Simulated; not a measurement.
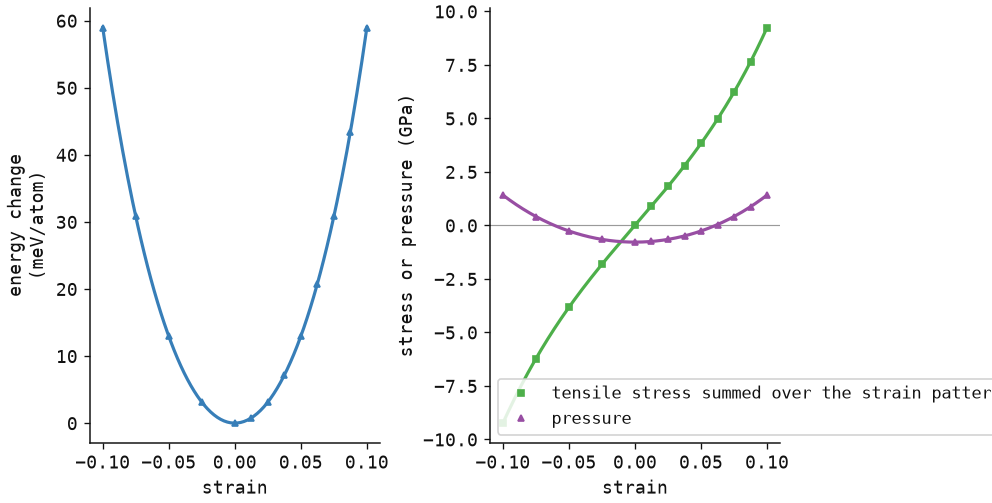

The plot gives the computed energy change, tensile stress summed over the strain pattern and pressure against strain for NaCl, space group Fm-3m (No. 225).

Structure:
```xyz
2
Lattice="0.0000 2.8317 2.8317 2.8317 0.0000 2.8317 2.8317 2.8317 0.0000" Properties=species:S:1:pos:R:3 pbc="T T T"
Na    0.0000    0.0000    0.0000
Cl    2.8317    2.8317    2.8317
```

How it was computed, with an electronic-structure code: homogeneous strain of a crystal along one Voigt pattern with engineering shear, fractional coordinates fixed, by plane-wave density functional theory with PAW datasets, free energies less that of the undisturbed cell, pressure positive in compression; scalar-relativistic. Level: PBEsol, no spin polarisation.

- wave cutoff: 420 eV
- k mesh: 8×8×8
- occupations: Gaussian
- smearing width: 0.05 eV
- k shift: (0, 0, 0) (mesh steps)
- start: as given
- strain pattern: (1, -1, 0, 0, 0, 0) (xx yy zz yz xz xy with engineering shear)

The points at strain −0.075, −0.025, 0.05 and 0.1 follow from computed ones by symmetry.

Tabulate the plotted points.

```
 strain  energy change (meV/atom)  tensile stress summed over the strain pattern (GPa)  pressure (GPa)
-0.1000                     58.96                                                 -9.2           1.416
-0.0750                     30.81                                                 -6.2           0.414
-0.0500                     12.96                                                 -3.8          -0.263
-0.0250                      3.13                                                 -1.8          -0.655
 0.0000                      0.00                                                  0.0          -0.783
 0.0125                      0.78                                                  0.9          -0.751
 0.0250                      3.13                                                  1.8          -0.655
 0.0375                      7.15                                                  2.8          -0.493
 0.0500                     12.96                                                  3.8          -0.263
 0.0625                     20.76                                                  5.0           0.038
 0.0750                     30.81                                                  6.2           0.414
 0.0875                     43.41                                                  7.6           0.871
 0.1000                     58.96                                                  9.2           1.416
```

Note: reference crystal is not relaxed.

Run times: 9 of the runs behind this (PBEsol single point; inputs of 2 atoms) took 0.87 to 3.2 s of wall time each (median 3.1 s), on one thread of Arm Neoverse V2 (where recorded). Launch command of the longest: `dft run input.yaml --threads 1 --pin off --max-ram 1228MiB --backend cpu --events-out ev --progress --plain --runs-dir out`. Some hosts were shared with other jobs. The program was a development build.
